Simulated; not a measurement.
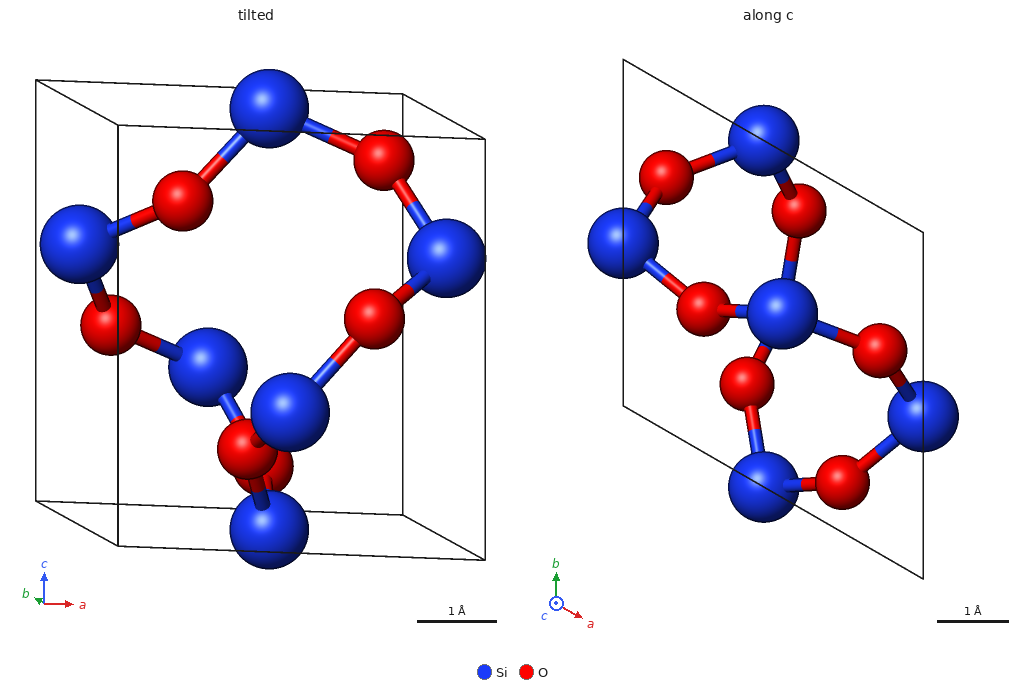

The image is a ball-and-stick drawing of a crystal, viewed slightly off an axis and along the c axis. One conventional unit cell is framed, with atoms on its boundary repeated. Cell: a = 4.921 Å, b = 4.921 Å, c = 5.416 Å, α = 90.00°, β = 90.00°, γ = 120.00°.

In words:

- The solid is SiO$_{2}$.
- The lattice is primitive hexagonal and the space group P3_121 (No. 152).
- In the cell are 3 Si, 6 O, which makes 3 formula units.
- Si is linked to four O in a tetrahedral arrangement at about 1.6 Å. O bonds to two Si in a bent arrangement at about 1.6 Å.
- The bonds build a three-dimensional framework.

Provenance: a structure listed in the Materials Project. A relaxation with the program, DFT r2SCAN, scalar-relativistic, plane waves, PAW gave the geometry drawn.

Run time: the r2SCAN cell relaxation behind this (9 atoms in its input) took 42 s of wall time on one thread of Intel Xeon Platinum 8488C (Sapphire Rapids), with a peak memory of 0.63 GiB. The host was shared with other jobs. The program was a development build.
